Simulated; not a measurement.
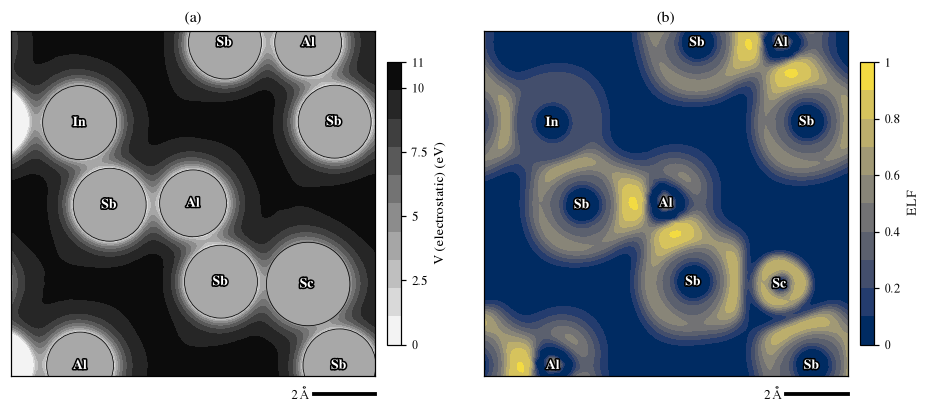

Figure 1: ScAl8In7Sb16 (cell charge −1, with a compensating background) (cell with a defect). (a) electrostatic potential (local pseudopotential plus Hartree) felt by an electron; (b) ELF on the (010) plane of the calculation cell. Grey discs cover the atomic cores in the potential map.

Spin-polarised.

Level of theory: DFT PBE, scalar-relativistic, plane waves, PAW.

Input

```
crystal:
  lattice:
    - [0.0, -9.0766373443, -6.430710872]
    - [9.0766373443, 0.0, 6.430710872]
    - [-9.0766373443, 0.0, 6.430710872]
  atoms:
    - { symbol: Al, position: [0.5000425749, -0.0026584375, 0.4989240328] }
    - { symbol: Al, position: [0.9984175297, 0.2510759672, 0.7511185421] }
    - { symbol: Al, position: [0.5000425749, 0.2489240328, 0.2473415625] }
    - { symbol: Al, position: [0.5015824703, 0.7527010124, 0.7526584375] }
    - { symbol: Al, position: [0.9999574251, -0.0011185421, -0.0027010124] }
    - { symbol: Al, position: [0.9984175297, 0.5011185421, 0.5010759672] }
    - { symbol: Al, position: [0.5015824703, 0.5026584375, 0.0027010124] }
    - { symbol: Al, position: [0.9999574251, 0.7472989876, 0.2488814579] }
    - { symbol: Sc, position: [0.25, 0.25, 0.5], spin: 0.2 }
    - { symbol: In, position: [0.7463947248, 0.4988776781, 0.7488776781] }
    - { symbol: In, position: [0.25, 0.4975170467, 0.2511223219] }
    - { symbol: In, position: [0.25, 0.0011223219, 0.7475170467] }
    - { symbol: In, position: [0.75, 0.25, 0.0] }
    - { symbol: In, position: [0.75, 0.75, 0.5] }
    - { symbol: In, position: [0.25, 0.75, 0.0] }
    - { symbol: In, position: [0.7536052752, 0.0024829533, 0.2524829533] }
    - { symbol: Sb, position: [0.25, 0.2364533599, 0.2400757162], spin: 0.2 }
    - { symbol: Sb, position: [0.7480533439, 0.4909034082, 0.4905824531] }
    - { symbol: Sb, position: [0.25, 0.491511159, 0.9930605513] }
    - { symbol: Sb, position: [0.25, 0.9900757162, 0.4864533599], spin: 0.2 }
    - { symbol: Sb, position: [0.7480533439, 0.2405824531, 0.7409034082] }
    - { symbol: Sb, position: [0.7519466561, 0.7425291091, 0.2428500643] }
    - { symbol: Sb, position: [0.25, 0.7430605513, 0.741511159] }
    - { symbol: Sb, position: [0.7519466561, 0.9928500643, 0.9925291091] }
    - { symbol: Sb, position: [0.4963776438, 0.5099242838, 0.7599242838], spin: 0.2 }
    - { symbol: Sb, position: [0.9984506077, 0.7569394487, 0.0069394487] }
    - { symbol: Sb, position: [0.5003209552, 0.7574708909, 0.5094175469] }
    - { symbol: Sb, position: [0.5003209552, 0.2594175469, 0.0074708909] }
    - { symbol: Sb, position: [0.9996790448, 0.5071499357, 0.2590965918] }
    - { symbol: Sb, position: [0.9996790448, 0.0090965918, 0.7571499357] }
    - { symbol: Sb, position: [0.5015493923, 0.008488841, 0.258488841] }
    - { symbol: Sb, position: [1.0036223562, 0.2635466401, 0.5135466401], spin: 0.2 }
  host:
    lattice:
      - [4.5383186722, 0.0, 0.0]
      - [0.0, 4.5383186722, 0.0]
      - [0.0, 0.0, 6.430710872]
    atoms:
      - { symbol: Al, position: [0.0, 0.0, 0.0] }
      - { symbol: In, position: [0.5, 0.5, 0.5] }
      - { symbol: Sb, position: [0.0, 0.5, 0.2323865338] }
      - { symbol: Sb, position: [0.5, 0.0, 0.7676134662] }
total_charge: -1
basis:
  ecutwfc: 420
  xc_grid: 2
kpoints:
  mp_grid: { grid: [2, 2, 2], shift: [0.5, 0.5, 0.5] }
hamiltonian:
  xc: pbe
scf:
  occupations: { method: gaussian, width: 0.02 }
output:
  forces: true
  stress: false
  eigenvalues: true
  populations: true
  charged_corrections:
    defect_position: [0.25, 0.25, 0.5]
    epsilon: [[18.0148, 0.0, 0.0], [0.0, 18.0148, 0.0], [0.0, 0.0, 16.9512]]
  write_density: true
  write_potential: true
  elf: true
  volumetric_format: npy
magnetization:
  spin_polarized: true
relax:
  adjacent_minimum: "off"
  f_tol: 0.025
  max_steps: 45
```

Command:

```sh
dft run input.yaml --threads 4 --pin off --max-ram 10240MiB --backend cpu --events-out ev --progress --plain --runs-dir out
```

**What does the map show?**

The section cuts through Al, Sc, In and Sb sites.
Al–Sb (2.71 Å): the ELF is about 0.85 at the midpoint.
Sc–Sb (2.83 Å): the ELF peaks at about 0.75 in the valence shell of Sb, 1.3 Å from its nucleus, and is about 0.70 at the midpoint.
In–Sb (2.84 Å): the ELF peaks at about 0.65 between the atoms.
The features right at Sc lie inside the PAW spheres, where the map follows smoothed inner orbitals and isn't to be read closely.
Outside the cores the potential energy rises away from the atoms and is highest about 2.5 Å from the nearest atoms; its zero is arbitrary.

Time and hardware: the PBE relaxation behind this (32 atoms in its input) took 5.3 min of wall time on 4 threads of Arm Neoverse V2, with a peak memory of 4.6 GiB. The machine was shared with other jobs. The program was a development build.
